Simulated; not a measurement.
**Geometry relaxation of TiRh**

- system: TiRh (2 atoms in the cell)
- method: DFT r2SCAN, scalar-relativistic, plane waves, PAW, no spin polarisation

The structure derives from an entry of the Crystallography Open Database. It belongs to a series of runs on one base structure; here: relaxed at 8 GPa. Figures and captions count atoms from 1; the log counts them from 0 in places.

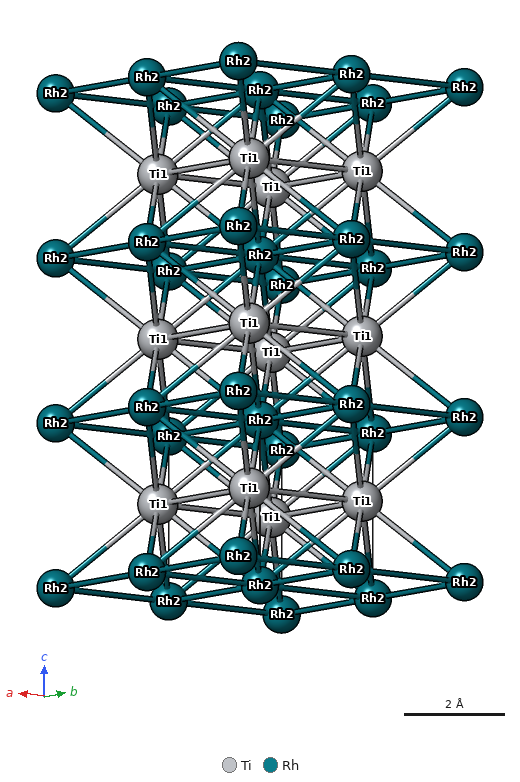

The starting structure (ball-and-stick view of the cell of the calculation, repeated 2 × 2 × 3, seen at an oblique angle; atoms are numbered from 1 in the order of the input). An atom can appear more than once, as a periodic image. Near neighbours in the periodic cell (some may lie outside the picture): Ti has 8 Rh at 2.65 Å and 4 Ti at 2.91 Å; Rh has 4 Rh at 2.91 Å and 8 Ti at 2.65 Å.

**Results in brief**

```csv
quantity,value
outcome,converged
space group (tolerance 0.01 Å),P4/mmm (123)
electrons treated,29
free energy,−8921.2165 eV
Fermi energy,19.633 eV
gap on the k-point mesh,none (metallic)
pressure,8.00 GPa
final volume,28.39 Å³
largest force (length of the vector) at the end,under 0.001 eV/Å
final cell,"a = 2.914 Å, b = 2.914 Å, c = 3.344 Å, α = 90.00°, β = 90.00°, γ = 90.00°"
hardware,"1 thread of Arm Neoverse V1, 24 GiB of memory available, shared host"
wall time,84 s
peak memory,0.51 GiB
```

The cell was relaxed to the target pressure of the input; what is minimised is then the enthalpy E + pV.

**Input file**
```yaml
crystal:
  lattice:
    - [2.9131361738, 0.0, 0.0]
    - [0.0, 2.9131361738, 0.0]
    - [0.0, 0.0, 3.3426133233]
  atoms:
    - { symbol: Ti, position: [0.5, 0.5, 0.5] }
    - { symbol: Rh, position: [0.0, 0.0, 0.0] }
basis:
  ecutwfc: 500
kpoints:
  mp_grid: { grid: [14, 14, 12] }
hamiltonian:
  xc: r2scan
scf:
  occupations: { method: gaussian, width: 0.1 }
output:
  forces: true
  stress: true
  eigenvalues: true
  write_density: true
  write_potential: true
  elf: true
  volumetric_format: npy
relax:
  adjacent_minimum: "off"
  f_tol: 0.008
  max_steps: 50
  cell: { stress_tol: 0.08, p_target: 8.0 }
```

Launch command:
```bash
dft run input.yaml --threads 1 --pin off --max-ram 2560MiB --backend cpu --events-out ev --progress --plain --runs-dir out
```

**The program's output**
```
Engine: dft, aarch64-unknown-linux-gnu
Pseudopotentials: kind: paw
Pseudopotential: Ti, paw, valence charge 12, recommended cutoff 500 eV (meta_gga), Ti.paw
Pseudopotential: Rh, paw, valence charge 17, recommended cutoff 500 eV (meta_gga), Rh.paw
Functional definition: r2SCAN
  parameter k0 = 0.174
  parameter k1 = 0.065
  parameter a1 = 4.9479
  exchange = r2scan_x(k0 = k0, k1 = k1, a1 = a1)
  correlation = r2scan_c
Crystal: 2 atoms, lattice volume = 28.367 Å³
Basis set: ecut = 500 eV, 725 PW (Γ), exchange–correlation on 96×96×100 points (64 copies of the dense FFT grid, shifted against one another)
Bands: 19, of which v1, the nominal top of the filled ones, is band 15 counted from 1 (14 counted from 0)
Symmetry: 16 space group operations
Space group: P4/mmm (ITA 123), of the structure as read, at distance tolerance 3.0e-5 Å
k-points: 252 of 2352
Non-local potential: Ti, projectors of the file, l = 0: 3, l = 1: 2, l = 2: 3, l = 3: 1
Non-local potential: Rh, projectors of the file, l = 0: 3, l = 1: 2, l = 2: 2, l = 3: 1
PAW form: soft (Blöchl's): semilocal exchange-correlation on the pseudo side does not see the compensation charge
PAW frozen core: Ti, regenerated for the run's functional (the file was generated under x = pbe(κ = 0.804, μ = 0.2195149727645171), c = pbe(β = 0.06672455060314922))
PAW frozen core: Rh, regenerated for the run's functional (the file was generated under x = pbe(κ = 0.804, μ = 0.2195149727645171), c = pbe(β = 0.06672455060314922))
PAW one-centre angular grid: Ti, 590 points (default); XC on 160 Gauss nodes
PAW one-centre angular grid: Rh, 590 points (default); XC on 160 Gauss nodes
Initial density: superposition of atomic densities (neutral atoms: chi_scale 0, normalization atom), corrected by the library's trained network
Initial wavefunctions: pseudopotential atomic-orbital guess
Functional: x = r2scan, c = r2scan; τ floored in thin density (d = 2e-4 eV/Å³)
SCF iter   1: F=—  HF=-8921.218112 eV  |F-HF|=—  |Δ(HF+E_count)|=         —  Δρ=2.74e-2  dr2=3.43e-1  dr2_τ=3.07e-2  ethr=1.77e-3  ⟨swp⟩=4.3  Hψ=18867  notcnv=0
preconditioner: auto → none  [metal: Δε(μ)=0.004 eV  Ē_g=5.453 eV  σ=0.100 eV  W_gap=0.02  n_scr=6 (ndim 8)  ℏωp=25.1 eV  f_vac=0.000  D(μ)=2.71/eV (n_scr^D=28)  sad-step TF]
SCF iter   2: F=—  HF=-8921.219797 eV  |F-HF|=—  |Δ(HF+E_count)|=   1.68e-3  Δρ=1.82e-2  dr2=9.89e-2  dr2_τ=2.30e-2  ethr=1.18e-3  ⟨swp⟩=2.0  Hψ=7782  notcnv=0  defer=49
SCF iter   3: F=—  HF=-8921.214546 eV  |F-HF|=—  |Δ(HF+E_count)|=   5.25e-3  Δρ=3.66e-3  dr2=2.48e-3  dr2_τ=1.90e-4  ethr=3.41e-4  ⟨swp⟩=2.4  Hψ=6930  notcnv=0  defer=49
SCF iter   4: F=—  HF=-8921.215444 eV  |F-HF|=—  |Δ(HF+E_count)|=   8.98e-4  Δρ=3.47e-3  dr2=3.30e-3  dr2_τ=3.31e-4  ethr=8.54e-6  ⟨swp⟩=2.1  Hψ=6254  notcnv=0  defer=49
SCF iter   5: F=—  HF=-8921.215445 eV  |F-HF|=—  |Δ(HF+E_count)|=   9.97e-7  Δρ=4.70e-4  dr2=1.40e-5  dr2_τ=3.20e-6  ethr=8.54e-6  ⟨swp⟩=2.4  Hψ=7451  notcnv=0  defer=49
SCF iter   6: F=—  HF=-8921.215465 eV  |F-HF|=—  |Δ(HF+E_count)|=   1.96e-5  Δρ=9.65e-5  dr2=1.21e-6  dr2_τ=1.51e-7  ethr=4.82e-8  ⟨swp⟩=2.0  Hψ=8339  notcnv=0  defer=49
SCF iter   7: F=-8921.215466 eV  HF=-8921.215466 eV  |F-HF|=5.20e-8  |Δ(HF+E_count)|=   6.28e-7  Δρ=2.58e-5  dr2=5.95e-8  dr2_τ=3.29e-9  ethr=3.45e-10  ⟨swp⟩=6.8  Hψ=30070  notcnv=0
SCF 1 converged in 7 iterations: F = -8921.215466 eV  dr2 = 5.95e-8
  greatest PAW one-centre occupation: 1.000 electrons in one spin orbital (limit 2), on the Ti atom at site 0 (counted from 0), in its partial waves of l = 1
relax step   1: F+E_penalty+E_count = -8921.21546569 eV  Δ(F+E_penalty+E_count) = +0.000e0 eV  max|allowed force component| = 1.440e-29 eV/Å  Δτ_max = 0.0000 Å  P = +8.165 GPa  Ω = 28.367 Å³  (7 SCF iters, dr2 threshold 1.00e-7 eV, accepted)
Crystal: 2 atoms, lattice volume = 28.402 Å³
Initial density: handed on by an earlier stage of this run
Initial wavefunctions: those handed on with the density
iter 1 solved again at ethr=4.00e-7 eV; its pass at ethr=3.10e-3 eV (dr2=1.16e-4 eV) is discarded
SCF iter   1: F=—  HF=-8921.217167 eV  |F-HF|=—  |Δ(HF+E_count)|=         —  Δρ=4.93e-4  dr2=1.13e-4  dr2_τ=5.62e-5  ethr=4.00e-7  ⟨swp⟩=1.0  Hψ=19904  notcnv=0
preconditioner: auto → none  [metal: Δε(μ)=0.011 eV  Ē_g=5.206 eV  σ=0.100 eV  W_gap=0.06  n_scr=6 (ndim 8)  ℏωp=25.1 eV  f_vac=0.000  D(μ)=2.81/eV (n_scr^D=28)]
SCF iter   2: F=—  HF=-8921.217369 eV  |F-HF|=—  |Δ(HF+E_count)|=   2.02e-4  Δρ=1.69e-3  dr2=1.29e-3  dr2_τ=7.16e-5  ethr=3.90e-7  ⟨swp⟩=2.0  Hψ=8021  notcnv=0  recentre
SCF iter   3: F=—  HF=-8921.217232 eV  |F-HF|=—  |Δ(HF+E_count)|=   1.37e-4  Δρ=5.43e-5  dr2=4.39e-7  dr2_τ=8.27e-8  ethr=3.90e-7  ⟨swp⟩=2.0  Hψ=6512  notcnv=0
SCF iter   4: F=—  HF=-8921.217229 eV  |F-HF|=—  |Δ(HF+E_count)|=   2.38e-6  Δρ=3.10e-5  dr2=8.88e-8  dr2_τ=3.62e-8  ethr=3.03e-10  ⟨swp⟩=8.7  Hψ=30718  notcnv=0
SCF iter   5: F=-8921.217229 eV  HF=-8921.217229 eV  |F-HF|=3.76e-8  |Δ(HF+E_count)|=   1.10e-7  Δρ=1.20e-5  dr2=4.51e-8  dr2_τ=2.42e-9  ethr=3.03e-10  ⟨swp⟩=8.6  Hψ=30405  notcnv=0
SCF 2 converged in 5 iterations: F = -8921.217229 eV  dr2 = 4.51e-8
relax step   2: F+E_penalty+E_count = -8921.21722924 eV  Δ(F+E_penalty+E_count) = -1.764e-3 eV  max|allowed force component| = 1.578e-30 eV/Å  Δτ_max = 0.0000 Å  P = +7.865 GPa  Ω = 28.402 Å³  energy of the carried Pulay correction = -1.571e-5 eV  (5 SCF iters, dr2 threshold 8.79e-8 eV, accepted)
Crystal: 2 atoms, lattice volume = 28.386 Å³
iter 1 solved again at ethr=7.89e-8 eV; its pass at ethr=3.10e-3 eV (dr2=2.29e-5 eV) is discarded
SCF iter   1: F=—  HF=-8921.216431 eV  |F-HF|=—  |Δ(HF+E_count)|=         —  Δρ=2.18e-4  dr2=2.22e-5  dr2_τ=1.14e-5  ethr=7.89e-8  ⟨swp⟩=1.0  Hψ=19908  notcnv=0
preconditioner: auto → none  [metal: Δε(μ)=0.004 eV  Ē_g=5.206 eV  σ=0.100 eV  W_gap=0.02  n_scr=6 (ndim 8)  ℏωp=25.1 eV  f_vac=0.000  D(μ)=2.82/eV (n_scr^D=28)]
SCF iter   2: F=—  HF=-8921.216471 eV  |F-HF|=—  |Δ(HF+E_count)|=   3.93e-5  Δρ=7.48e-4  dr2=2.53e-4  dr2_τ=1.40e-5  ethr=7.66e-8  ⟨swp⟩=2.0  Hψ=8021  notcnv=0  recentre
SCF iter   3: F=—  HF=-8921.216444 eV  |F-HF|=—  |Δ(HF+E_count)|=   2.67e-5  Δρ=2.70e-5  dr2=1.15e-7  dr2_τ=1.80e-8  ethr=7.66e-8  ⟨swp⟩=2.0  Hψ=6514  notcnv=0
SCF iter   4: F=-8921.216444 eV  HF=-8921.216444 eV  |F-HF|=1.67e-8  |Δ(HF+E_count)|=   1.21e-8  Δρ=1.36e-5  dr2=1.57e-8  dr2_τ=6.21e-9  ethr=1.65e-10  ⟨swp⟩=7.9  Hψ=28590  notcnv=0
SCF 3 converged in 4 iterations: F = -8921.216444 eV  dr2 = 1.57e-8
relax step   3: F+E_penalty+E_count = -8921.21644390 eV  Δ(F+E_penalty+E_count) = +7.853e-4 eV  max|allowed force component| = 4.102e-29 eV/Å  Δτ_max = 0.0000 Å  P = +8.000 GPa  Ω = 28.386 Å³  energy of the carried Pulay correction = -8.655e-6 eV  (4 SCF iters, dr2 threshold 4.80e-8 eV, accepted)
Initial wavefunctions: pseudopotential atomic-orbital guess (no wavefunctions were taken with the density)
iter 1 solved again at ethr=2.79e-9 eV; its pass at ethr=3.10e-3 eV (dr2=8.08e-7 eV) is discarded
SCF iter   1: F=—  HF=-8921.216453 eV  |F-HF|=—  |Δ(HF+E_count)|=         —  Δρ=1.39e-5  dr2=1.57e-8  dr2_τ=9.09e-9  ethr=2.79e-9  ⟨swp⟩=4.0  Hψ=35532  notcnv=0
preconditioner: auto → none  [metal: Δε(μ)=0.001 eV  Ē_g=5.207 eV  σ=0.100 eV  W_gap=0.00  n_scr=6 (ndim 8)  ℏωp=25.1 eV  f_vac=0.000  D(μ)=2.82/eV (n_scr^D=28)]
SCF iter   2: F=—  HF=-8921.216453 eV  |F-HF|=—  |Δ(HF+E_count)|=   1.43e-8  Δρ=7.32e-6  dr2=7.88e-9  dr2_τ=1.59e-9  ethr=5.40e-11  ⟨swp⟩=2.5  Hψ=7498  notcnv=0
SCF iter   3: F=—  HF=-8921.216453 eV  |F-HF|=—  |Δ(HF+E_count)|=   1.38e-8  Δρ=1.40e-5  dr2=8.62e-8  dr2_τ=4.70e-9  ethr=2.72e-11  ⟨swp⟩=2.6  Hψ=7933  notcnv=0  recentre
SCF iter   4: F=—  HF=-8921.216453 eV  |F-HF|=—  |Δ(HF+E_count)|=   8.36e-9  Δρ=1.43e-6  dr2=4.17e-10  dr2_τ=3.89e-11  ethr=2.72e-11  ⟨swp⟩=2.9  Hψ=8168  notcnv=0
SCF iter   5: F=-8921.216453 eV  HF=-8921.216453 eV  |F-HF|=5.46e-12  |Δ(HF+E_count)|=  8.37e-11  Δρ=3.66e-7  dr2=1.14e-11  dr2_τ=1.91e-12  ethr=1.00e-12  ⟨swp⟩=4.4  Hψ=22062  notcnv=0
SCF 4 converged in 5 iterations: F = -8921.216453 eV  dr2 = 1.14e-11
relax step   4: F+E_penalty+E_count = -8921.21645321 eV  Δ(F+E_penalty+E_count) = -9.309e-6 eV  max|allowed force component| = 8.835e-29 eV/Å  Δτ_max = 0.0000 Å  P = +8.000 GPa  Ω = 28.386 Å³  stress off target by 6.90e-4 GPa  SCF on the basis re-selected at this cell (its energy is not comparable with the rows above)  (5 SCF iters)
```

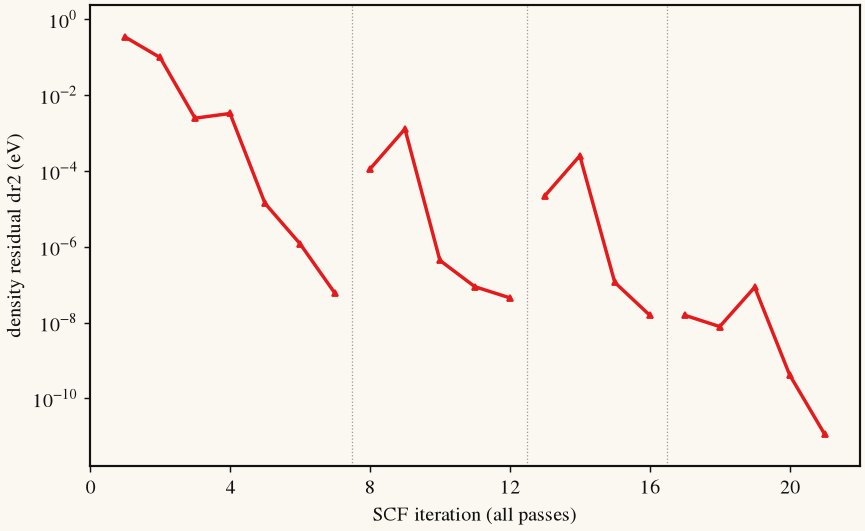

Convergence of the self-consistent field: density residual dr2 against the SCF iteration. The dotted lines part the SCF passes of the relaxation: geometry steps, rejected trials and re-solves on a re-selected basis. The passes take 7, 5, 4 and 5 iterations.

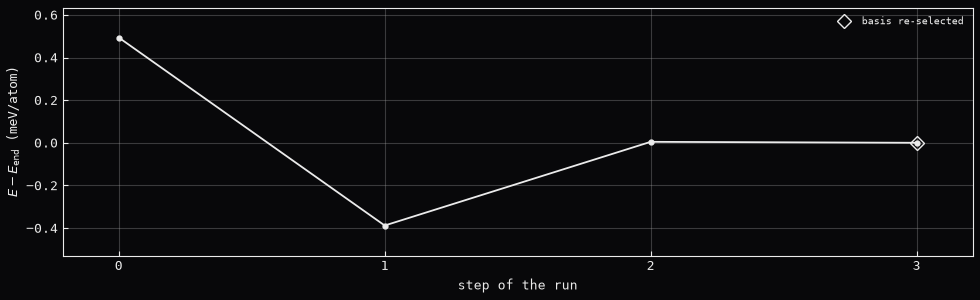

Progress of the relaxation, step by step (the first geometry is step 0 here and step 1 in the log). The energy falls by 0.5 meV per atom in 2 geometry steps. All forces vanish by symmetry, so only the cell relaxes. Pressure: 8.17 GPa at the start and 8.00 GPa at the end. No atom moves by more than 0.005 Å relative to the cell. The volume changes by +0.1 %, with a = b 2.913 → 2.914 Å (0.0 %), c 3.343 → 3.344 Å (0.0 %). The space group stays P4/mmm (No. 123). A last SCF at the same geometry on a re-selected plane-wave basis shifts the energy by next to nothing (0.0 meV per atom). (Atoms are counted from 1 in the order of the input.)

```
basis re-selected at this cell: Δ(F+E_penalty+E_count) = -9.309e-6 eV, ΔP = -0.000 GPa vs the last step (what re-selecting the basis moved, of the pressure what is left beyond the Pulay correction that the steps carried, after the strain that the cell walked since its last selection, with what the two solves' SCF thresholds leave and, on support functions, any second-order correction that the steps lacked; it is no measure of the basis error at this ecutwfc). This SCF's stress stands 6.90e-4 GPa from its target on what of the cell is left free (relax.cell.stress_tol is 8.00e-2 GPa) and its largest allowed force component is 8.84e-29 eV/Å (relax.f_tol is 8.00e-3 eV/Å): within both
SCF converged after 5 iterations
Free energy (F): -8921.216453 eV
Harris-Foulkes:  -8921.216453 eV  (|F-HF|=5.46e-12)
Internal energy: -8921.202372 eV  (E = F + TS)
E sigma→0 (E₀):  -8921.209413 eV
Entropy (-TS):   -0.014081 eV (-7.041 meV/atom)
Fermi energy:    19.633391 eV
--- Per-component energies (eV) ---
  E_band       = -258.597788
  E_kinetic    = 849.289165
  E_local      = -2381.451407  (includes V_loc(G=0)·N_el)
  E_nonlocal   = 361.125171
  E_hartree    = 893.260349
  E_xc         = -311.829636
  E_vxc        = -450.548640  (∫ρ·V_xc dr)
  E_paw        = -4660.661087  (= ΣΔE_a)
  E_vpaw       = -454.432981  (= ΣTr[D̂ρ^β])
  E_aug_tail   = 0.000685  (compensation charges beyond the density's cutoff)
  E_vtau       = 30.899498  (kinetic-family band-sum trace: ∫τ·v_τ [+ j·A + Jᵃ·Aᵃ] dr)
  E_ewald      = -3670.312195
  E_core_change = -0.623417  (= ΣΔE_core)
  E_smearing   = -0.014081  (= −TS)
  E_closure    = 0.000000  (closes the sum)
  Σ components = -8921.216453   (vs F -8921.216453, Δ=0.00e0)
--- Forces (eV/Å), atoms counted from 1 ---
  atom   1  Ti     0.00000000     0.00000000     0.00000000
  atom   2  Rh     0.00000000     0.00000000     0.00000000
  max |Σ_I F_I| component: 1.77e-28 eV/Å
--- Stress (GPa, compression-positive) ---
        7.999450       0.000000       0.000000
        0.000000       7.999450       0.000000
        0.000000       0.000000       8.000690
  P = ⅓ Tr σ = 7.9999 GPa (79.999 kbar)
--- Band table (eV; the first three rows and the last of 252) ---
  k-point 0: bands = ["-61.6705", "-40.2004", "-28.7519", "-28.6901", "-28.6901", "-15.3401", "-15.2010", "-15.2010", "11.5495", "13.7698", "13.9728", "16.8804", "16.8804", "17.7476", "19.9166", "21.0985", "22.4824", "22.5658", "22.5658"]
  k-point 1: bands = ["-61.6703", "-40.2003", "-28.7538", "-28.6898", "-28.6898", "-15.3489", "-15.2014", "-15.2014", "11.6734", "13.8451", "14.0223", "16.8921", "16.8921", "17.7703", "19.8140", "21.0669", "22.4034", "22.4034", "22.4437"]
  k-point 2: bands = ["-61.6699", "-40.2000", "-28.7587", "-28.6888", "-28.6888", "-15.3729", "-15.2025", "-15.2025", "12.0327", "14.0600", "14.1652", "16.9272", "16.9272", "17.8342", "19.5291", "20.9500", "21.9934", "21.9934", "22.3363"]
  k-point 251: bands = ["-61.6376", "-40.1110", "-28.8560", "-28.8560", "-28.7510", "-15.5329", "-15.5329", "-15.3849", "14.7403", "15.3131", "15.3131", "17.2971", "17.9302", "17.9302", "18.4621", "19.3560", "22.1638", "22.8769", "29.2628"]
--- Relaxed structure (3 steps of the walk, 3 accepted, 1 SCFs on fresh bases) ---
  F+E_penalty+E_count = -8921.21645321 eV   max|allowed force component| = 8.835e-29 eV/Å   (the final SCF, on the basis selected at the relaxed cell)
  cell:  # Å, volume = 28.3862 Å³
    - [2.913529784206475, 0.0, 0.0]
    - [0.0, 2.913529784206475, 0.0]
    - [0.0, 0.0, 3.34401358772776]
  atoms:
    - { symbol: Ti, position: [0.49999999999999994, 0.49999999999999994, 0.49999999999999994] }
    - { symbol: Rh, position: [-3.2281205702483314e-37, 6.456241140496663e-38, 0.0] }
```

**Trajectory as extended XYZ (Å, eV, eV/Å), 4 frames, from step=1 to step=4**
```
2
Lattice="2.9131 0.0000 0.0000 0.0000 2.9131 0.0000 0.0000 0.0000 3.3426" Properties=species:S:1:pos:R:3:forces:R:3 step=1 energy=-8921.21547 pressure_GPa=8.17
Ti    1.4566    1.4566    1.6713    0.0000   0.0000   0.0000
Rh    0.0000    0.0000    0.0000    0.0000   0.0000   0.0000
2
Lattice="2.9142 0.0000 0.0000 0.0000 2.9142 0.0000 0.0000 0.0000 3.3445" Properties=species:S:1:pos:R:3:forces:R:3 step=2 energy=-8921.21723 pressure_GPa=7.86
Ti    1.4571    1.4571    1.6722    0.0000   0.0000   0.0000
Rh    0.0000    0.0000    0.0000    0.0000   0.0000   0.0000
2
Lattice="2.9135 0.0000 0.0000 0.0000 2.9135 0.0000 0.0000 0.0000 3.3440" Properties=species:S:1:pos:R:3:forces:R:3 step=3 energy=-8921.21644 pressure_GPa=8.00
Ti    1.4568    1.4568    1.6720    0.0000   0.0000   0.0000
Rh    0.0000    0.0000    0.0000    0.0000   0.0000   0.0000
2
Lattice="2.9135 0.0000 0.0000 0.0000 2.9135 0.0000 0.0000 0.0000 3.3440" Properties=species:S:1:pos:R:3:forces:R:3 step=4 energy=-8921.21645 pressure_GPa=8.00
Ti    1.4568    1.4568    1.6720    0.0000   0.0000   0.0000
Rh    0.0000    0.0000    0.0000    0.0000   0.0000   0.0000
```

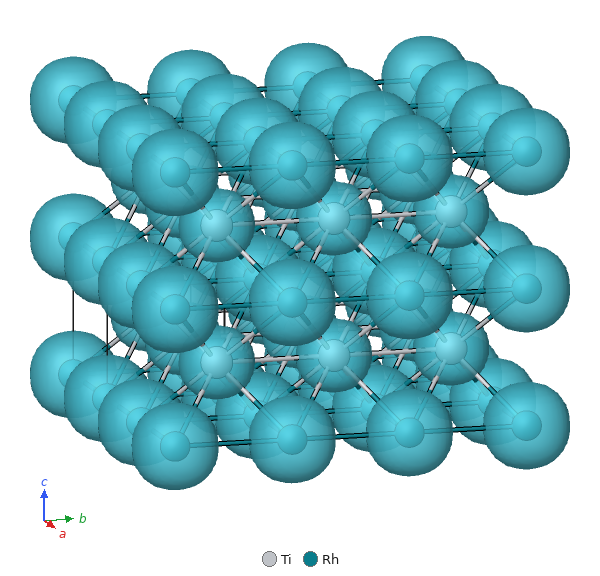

Isosurface of the valence electron density at 0.6 e/Å³ (cyan), seen slightly off an axis. Sticks mark near contacts. The outline is the cell set on symmetry axes. At this value the density breaks into separate islands; it holds about 80 % of the electrons treated as valence (semicore included). It is pinched off along the Ti–Rh (2.65 Å), Ti–Ti (2.91 Å) and Rh–Rh (2.91 Å) contacts. On the grid the lowest density along these lines, outside the cores, is 0.3 e/Å³ (Ti–Rh, 2.65 Å), 0.19 e/Å³ (Ti–Ti, 2.91 Å) and 0.3 e/Å³ (Rh–Rh, 2.91 Å). In a PAW calculation such maps are meaningful between the atoms, not at the nuclei.

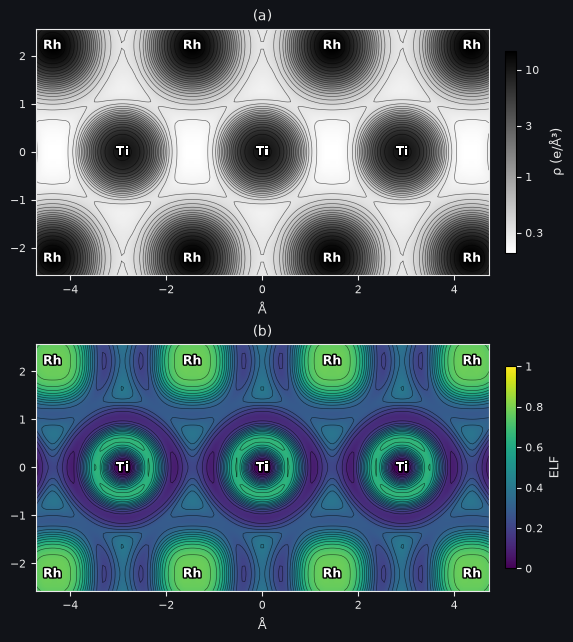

(a) valence charge density (pseudo); (b) ELF on the (101̄) plane of the conventional cell. The section cuts through Ti and Rh sites. Ti–Rh (2.65 Å): ρ is about 0.33 e/Å³ halfway; the ELF is about 0.25 at the midpoint (no shared electron pair). Ti–Ti (2.91 Å): ρ at the midpoint is about 0.2 e/Å³; the ELF is about 0.20 at the midpoint; no shared electron pair. Rh–Rh (2.91 Å): ρ is about 0.3 e/Å³ halfway; the ELF is about 0.35 at the midpoint; no localised pair between them. Away from the nuclei the density in this plane falls to 0.19 e/Å³ at its lowest. The strong features right at Ti and Rh lie inside the PAW spheres (semicore, d or f shells) and say nothing about bonding.
